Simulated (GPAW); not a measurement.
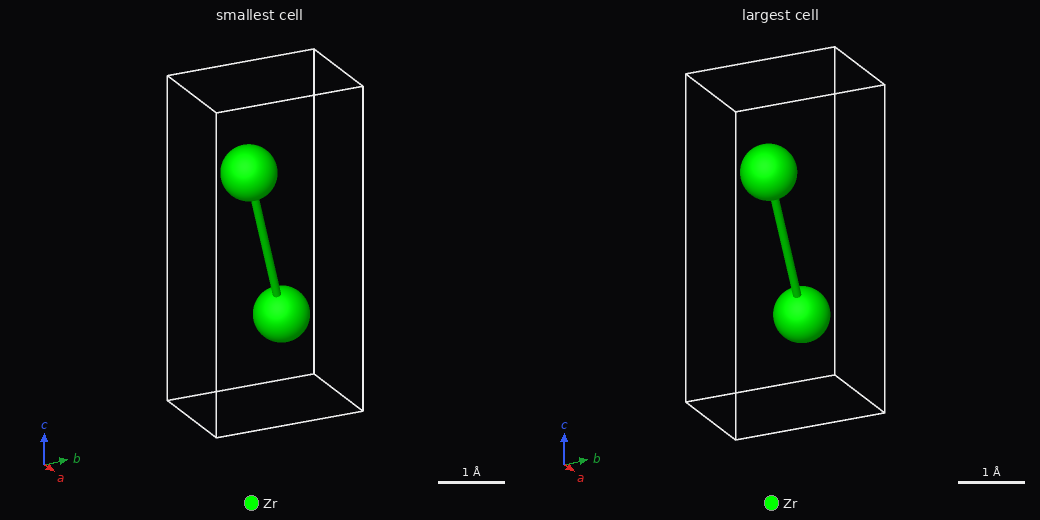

Zr, hexagonal close-packed (Mg type), space group P6₃/mmc (No. 194), relaxed (cell and atoms, zero pressure) with five choices of dispersion term on top of PBEsol; the smallest and the largest of the relaxed conventional cells are drawn to one scale (sticks follow a distance rule). The start was a structure as deposited in the Crystallography Open Database.

Alike in all runs: GPAW 26.7.0; functional PBEsol; potentials PAW data sets generated in the run's folder for this functional; cutoff 600 eV; k mesh 8 × 8 × 5 on the run's cell of 2 atoms; occupations fermi-dirac, width 0.05 eV; no spin polarisation; no spin-orbit coupling. All runs are metallic.

| level | volume (Å³/atom) | a (Å) | c (Å) |
| --- | --- | --- | --- |
| none | ? | ? | ? |
| D3 | 21.71 | 3.137 | 5.096 |
| D3(BJ)-ATM | 21.60 | 3.132 | 5.086 |
| D4 | 22.24 | 3.168 | 5.119 |
| D3(BJ) | 21.46 | 3.124 | 5.079 |

> What does none give?

Volume 22.44 Å³/atom; a 3.178 Å; c 5.129 Å. That is the largest volume of all.

> Order the levels by the relaxed volume, smallest first.

D3(BJ) (21.46 Å³/atom), D3(BJ)-ATM (21.60 Å³/atom), D3 (21.71 Å³/atom), D4 (22.24 Å³/atom), none (22.44 Å³/atom). Rows within a few tenths of a per cent can't be told apart.

Caveat: later steps reuse the first step's grids; pairwise dispersion terms can overbind metals strongly.

Time and hardware: 5 timed runs behind this (inputs of 2 atoms) needed 84 s to 2 min of wall time each (median 2 min), on one thread of Arm Neoverse V2. For example: PBEsol cell relaxation, 84 s; PBEsol+D4 cell relaxation, 1.7 min; PBEsol+D3 cell relaxation, 2 min; PBEsol+D3(BJ) cell relaxation, 2 min. Each time covers all that its run computed. The hosts were shared with other jobs, which can slow a run.
